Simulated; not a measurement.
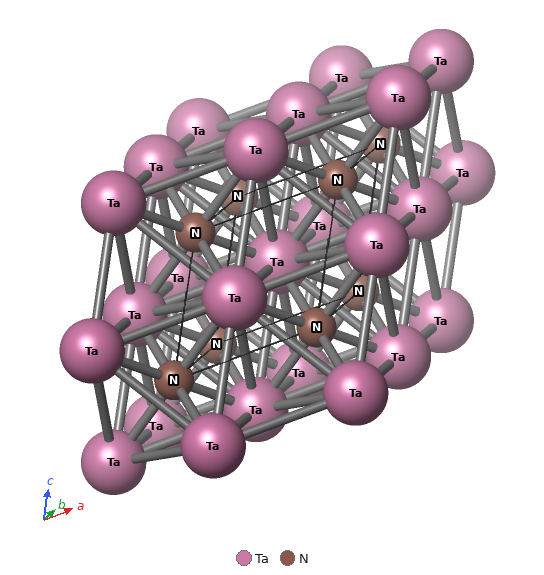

Ball-and-stick drawing of the structure, looking slightly off an axis. One simulation cell is framed, with atoms on its boundary repeated. Bonded atoms from the next cells complete the picture.

The input:
```yaml
crystal:
  lattice:
    - [0.0, 2.2086347751, 2.2086347751]
    - [2.2086347751, 0.0, 2.2086347751]
    - [2.2086347751, 2.2086347751, 0.0]
  atoms:
    - { symbol: Ta, position: [0.5, 0.5, 0.5] }
    - { symbol: "N", position: [0.0, 0.0, 0.0] }
basis:
  ecutwfc: 420
kpoints:
  mp_grid: { grid: [16, 16, 16] }
  band_path:
    path:
      - [[0.0, 0.0, 0.0], [0.5, 0.0, 0.5], [0.625, 0.25, 0.625]]
      - [[0.375, 0.375, 0.75], [0.0, 0.0, 0.0], [0.5, 0.5, 0.5], [0.5, 0.25, 0.75], [0.5, 0.0, 0.5]]
    npoints: 14
hamiltonian:
  xc: pbe
scf:
  occupations: { method: gaussian, width: 0.1 }
  n_extra_bands: 6
output:
  forces: true
  stress: true
  eigenvalues: true
  populations: true
  dos: { projected: true, de: 0.02, nscf_kmesh: { grid: [24, 24, 24] } }
  bader: true
```
Run as:
```sh
dft run input.yaml --threads 1 --pin off --max-ram 2560MiB --backend cpu --events-out ev --progress --plain --runs-dir out
```

The calculation used DFT PBE, scalar-relativistic, plane waves, PAW, with a cutoff energy of 420 eV, k-points on a 16×16×16 grid, Gaussian smearing of 0.1 eV, no spin polarisation.

How charged are the atoms, by the Bader scheme?

Answer. Ta +1.86 e; N -1.86 e.

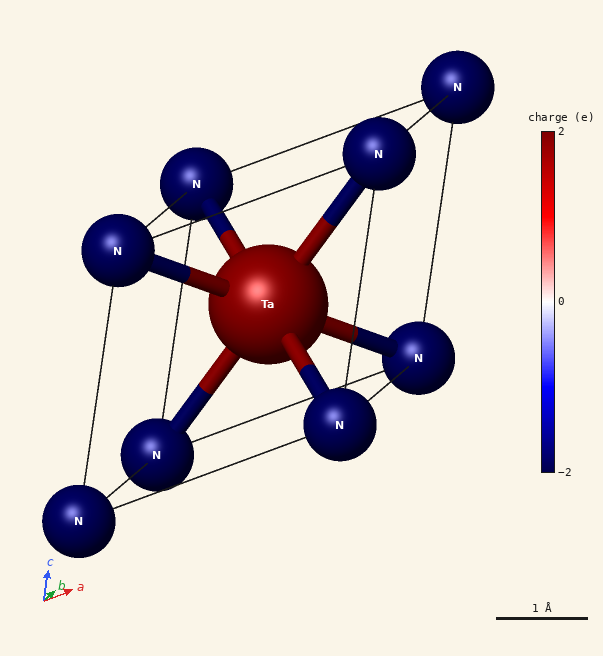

The atoms coloured by those charges.

The model was built from a structure as deposited in the Crystallography Open Database. Earlier steps of the study, as a rule a relaxation of our own, may have changed the cell and positions, so they can lie some per cent off the listed ones. It was run through an electronic-structure code as a DFT input.

Run time: a run of the PBE single point behind this (2 atoms in its input) took 24 s of wall time on one thread of Arm Neoverse V1, with a peak memory of 0.33 GiB. The host was shared, so the time is rough. The program was a development build.
